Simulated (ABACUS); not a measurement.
Electronic-structure run of Nb (part 1 of 2)

- system: Nb (Im-3m, 1 atom in the cell)
- method: Kohn-Sham DFT of a periodic cell, TM, SG15 ONCV 1.2 PBE, no spin polarisation (ABACUS 3.10.1)

The structure derives from an entry of the Crystallography Open Database.

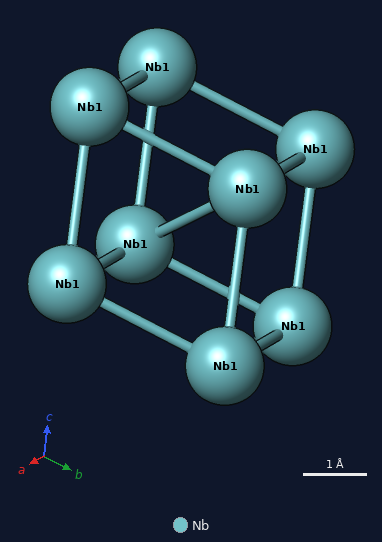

Figure 1. The input geometry (ball-and-stick view of the cell of the calculation, seen slightly off an axis; atoms are numbered from 1 in the order of the input). Near neighbours in the crystal (not all of them lie inside the picture): Nb has 8 Nb at 2.88 Å.

Input file
```
INPUT_PARAMETERS
suffix              Nb
calculation         scf
basis_type          pw
pseudo_dir          ./
symmetry            1
dft_functional      MGGA_X_TM+MGGA_C_TM
ecutwfc             95
pseudo_rcut         10
nspin               1
nbands              17
ks_solver           dav
smearing_method     fd
smearing_sigma      0.00367493
scf_thr             1e-08
scf_nmax            100
mixing_type         broyden
mixing_beta         0.7
cal_force           1
cal_stress          1
mixing_tau          1
out_chg             1
kpar                4
```

File STRU
```
ATOMIC_SPECIES
Nb 92.9064 Nb_ONCV_PBE-1.2.upf

LATTICE_CONSTANT
1.8897261246

LATTICE_VECTORS
-1.6639500000 1.6639500000 1.6639500000
1.6639500000 -1.6639500000 1.6639500000
1.6639500000 1.6639500000 -1.6639500000

ATOMIC_POSITIONS
Direct

Nb
0.0
1
0.0000000000 0.0000000000 0.0000000000 1 1 1
```

File KPT
```
K_POINTS
0
Gamma
7 7 7 0 0 0
```

Run on 4 threads of Intel Xeon @ 2.50GHz (Skylake/Cascade Lake), 16 GiB of memory available, shared host.

Run as:
```bash
OMP_NUM_THREADS=1 mpirun -np 4 abacus > log
```

What the program printed
```
ABACUS v3.10.1

               Atomic-orbital Based Ab-initio Computation at UStc

 ------------------------------------------------------------------------------------

 READING GENERAL INFORMATION
                           global_out_dir = OUT.Nb/
                           global_in_card = INPUT
                               pseudo_dir = ./
                              orbital_dir =
                                    DSIZE = 4
                                    GSIZE = 1

 READING UNITCELL INFORMATION
                                    ntype = 1
                  lattice constant (Bohr) = 1.88973
              lattice constant (Angstrom) = 1

 READING ATOM TYPE 1
                               atom label = Nb
                      L=0, number of zeta = 1
                      L=1, number of zeta = 1
                      L=2, number of zeta = 1
             number of atom for this type = 1

                        TOTAL ATOM NUMBER = 1
DIRECT COORDINATES
    atom                   x                   y                   z     mag                  vx                  vy                  vz
taud_Nb1            0.0000000000        0.0000000000        0.0000000000  0.0000        0.0000000000        0.0000000000        0.0000000000

                          Volume (Bohr^3) = 124.359
                             Volume (A^3) = 18.4281

 Lattice vectors: (Cartesian coordinate: in unit of a_0)
             -1.66395            +1.66395            +1.66395
             +1.66395            -1.66395            +1.66395
             +1.66395            +1.66395            -1.66395
 Reciprocal vectors: (Cartesian coordinate: in unit of 2 pi/a_0)
                   +0            +0.30049            +0.30049
             +0.30049                  +0            +0.30049
             +0.30049            +0.30049                  +0
 The esolver type has been set to : ksdft_pw

                PAO radial cut off (Bohr) = 10

 Read in pseudopotential file is Nb_ONCV_PBE-1.2.upf
                     pseudopotential type = NC
          exchange-correlation functional = PBE
                 nonlocal core correction = 0
                        valence electrons = 13
                                     lmax = 2
                           number of zeta = 0
                     number of projectors = 6
                           L of projector = 0
                           L of projector = 0
                           L of projector = 1
                           L of projector = 1
                           L of projector = 2
                           L of projector = 2
 XC functional updated to : MGGA_X_TM+MGGA_C_TM
          exchange-correlation functional = MGGA_X_TM+MGGA_C_TM
     initial pseudo atomic orbital number = 0

 SETUP THE ELECTRONS NUMBER
            electron number of element Nb = 13
      total electron number of element Nb = 13
            AUTOSET number of electrons:  = 13
                           occupied bands = 7
                                   NBANDS = 17
                                   NLOCAL = 9

%%%%%%%%%%%%%%%%%%%%%%%%%%%%%%%%%%%%%%%%%%%%%%%%%%%%%%%%%%%%%%%%%%%%%%%%%%%%%%%%%%%%%%%%%%%%%%%%%%%%%%%%%%
 Warning: the number of valence electrons in pseudopotential > 5 for Nb: [Kr] 4d4 5s1
 Pseudopotentials with additional electrons can yield (more) accurate outcomes, but may be less efficient.
 If you're confident that your chosen pseudopotential is appropriate, you can safely ignore this warning.
%%%%%%%%%%%%%%%%%%%%%%%%%%%%%%%%%%%%%%%%%%%%%%%%%%%%%%%%%%%%%%%%%%%%%%%%%%%%%%%%%%%%%%%%%%%%%%%%%%%%%%%%%%

 SETUP THE PLANE WAVE BASIS
 energy cutoff for charge/potential (unit:Ry) = 380
            fft grid for charge/potential = [ 36, 36, 36 ]
                        fft grid division = [ 1, 1, 1 ]
        big fft grid for charge/potential = [ 36, 36, 36 ]
                                     nbxx = 46656
                                     nrxx = 46656

 SETUP PLANE WAVES FOR CHARGE/POTENTIAL
                    number of plane waves = 15587
                         number of sticks = 841

 PARALLEL PW FOR CHARGE/POTENTIAL
     PROC   COLUMNS(POT)             PW
        1            841          15587
 --------------- sum -------------------
        1            841          15587
                            number of |g| = 176
                                  max |g| = 34.1312
                                  min |g| = 0

----------- Double Check Mixing Parameters Begin ------------
mixing_type: broyden
mixing_beta: 0.7
mixing_gg0: 1
mixing_gg0_min: 0.1
mixing_ndim: 8
----------- Double Check Mixing Parameters End ------------

 LATTICE VECTORS: (CARTESIAN COORDINATE: IN UNIT OF A0)
             -1.66395            +1.66395            +1.66395
             +1.66395            -1.66395            +1.66395
             +1.66395            +1.66395            -1.66395
                       right hand lattice = 1
                                   NORM_A = 2.88205
                                   NORM_B = 2.88205
                                   NORM_C = 2.88205
                           ALPHA (DEGREE) = 109.471
                           BETA  (DEGREE) = 109.471
                           GAMMA (DEGREE) = 109.471

 The lattice vectors have been changed (STRU_SIMPLE.cif)

(for optimal symmetric configuration:)
                             BRAVAIS TYPE = 2
                     BRAVAIS LATTICE NAME = 02. Cubic I (body-centered)
                                    ibrav = 2
                                    IBRAV = 2
                                  BRAVAIS = BODY CENTERED CUBIC
                       LATTICE CONSTANT A = 3.3279
Original cell was already a primitive cell.
                        ROTATION MATRICES = 48
              PURE POINT GROUP OPERATIONS = 48
                   SPACE GROUP OPERATIONS = 48
                              POINT GROUP = O_h
               POINT GROUP IN SPACE GROUP = O_h

 SETUP K-POINTS
                                    nspin = 1
                   Input type of k points = Monkhorst-Pack(Gamma)
                                   nkstot = 343
                       right hand lattice = 1
(for reciprocal lattice: )
                             BRAVAIS TYPE = 3
                     BRAVAIS LATTICE NAME = 03. Cubic F (face-centered)
                                    ibrav = 3
                       right hand lattice = 1
(for k-lattice: )
                             BRAVAIS TYPE = 3
                     BRAVAIS LATTICE NAME = 03. Cubic F (face-centered)
                                    ibrav = 3
                       right hand lattice = 1
                        ROTATION MATRICES = 48
                               nkstot_ibz = 20
K-POINTS REDUCTION ACCORDING TO SYMMETRY
     IBZ    DIRECT_X    DIRECT_Y    DIRECT_Z  WEIGHT  ibz2bz
       1  0.00000000  0.00000000  0.00000000  0.0029       0
       2 -0.14285714  0.14285714  0.00000000  0.0350       1
       3 -0.28571429  0.28571429  0.00000000  0.0350       2
       4 -0.42857143  0.42857143  0.00000000  0.0350       3
       5 -0.14285714 -0.14285714  0.28571429  0.0700       8
       6 -0.14285714 -0.28571429  0.42857143  0.1399       9
       7  0.42857143  0.42857143  0.14285714  0.0700      10
       8  0.42857143  0.28571429  0.28571429  0.0700      16
       9 -0.14285714 -0.14285714  0.42857143  0.0233      57
      10  0.42857143  0.28571429  0.14285714  0.0700      58
      11 -0.14285714  0.14285714  0.14285714  0.0175      62
      12  0.28571429  0.28571429  0.28571429  0.0233      65
      13  0.28571429  0.14285714 -0.28571429  0.0700      68
      14 -0.42857143  0.42857143  0.14285714  0.0700      74
      15 -0.42857143  0.28571429  0.28571429  0.0700      75
      16  0.42857143  0.28571429  0.42857143  0.0700      81
      17  0.28571429  0.28571429 -0.28571429  0.0175     117
      18 -0.42857143  0.42857143  0.28571429  0.0700     123
      19  0.42857143  0.42857143  0.42857143  0.0233     130
      20 -0.42857143  0.42857143  0.42857143  0.0175     172

                               nkstot now = 20
[... K-POINTS DIRECT COORDINATES: 20 rows ...]

           k-point number in this process = 5
       minimum distributed K point number = 5
[... stars of the k points ...]

[... K-POINTS CARTESIAN COORDINATES: 5 rows ...]

[... K-POINTS DIRECT COORDINATES: 5 rows ...]

 SETUP PLANE WAVES FOR WAVE FUNCTIONS
     energy cutoff for wavefunc (unit:Ry) = 95
              fft grid for wave functions = [ 36, 36, 36 ]
                    number of plane waves = 2315
                         number of sticks = 233

 PARALLEL PW FOR WAVE FUNCTIONS
     PROC   COLUMNS(POT)             PW
        1            233           2315
 --------------- sum -------------------
        1            233           2315

 SETUP NONLOCAL PSEUDOPOTENTIALS IN PLANE WAVE BASIS
 Nb non-local projectors:
 projector 1 L=0
 projector 2 L=0
 projector 3 L=1
 projector 4 L=1
 projector 5 L=2
 projector 6 L=2
      TOTAL NUMBER OF NONLOCAL PROJECTORS = 18

 Init Non-Local PseudoPotential table :
 Init Non-Local-Pseudopotential done.

                                     npwx = 1961

 -------------------------------------------
 SELF-CONSISTENT
 -------------------------------------------
                                 init_chg = atomic

 PW ALGORITHM --------------- ION=   1  ELEC=   1--------------------------------
 Notice: Threshold on eigenvalues was too large.
 hsover_error=0.13 > DRHO=0.0644895
 Origin diag ethr = 0.01
 New diag ethr = 0.000496073

 Density error is 0.0611999349031
                          Error Threshold = 0.000496072926503
----------------------------------------------------------
     Energy           Rydberg                 eV
----------------------------------------------------------
 E_KohnSham     -113.9656459503      -1550.5821611748
 E_Harris       -115.3353791628      -1569.2183376041
 E_Fermi        1.3216682079         17.9822184924
----------------------------------------------------------

 PW ALGORITHM --------------- ION=   1  ELEC=   2--------------------------------

 Density error is 0.00193193007914
                          Error Threshold = 0.000470768730024
----------------------------------------------------------
     Energy           Rydberg                 eV
```
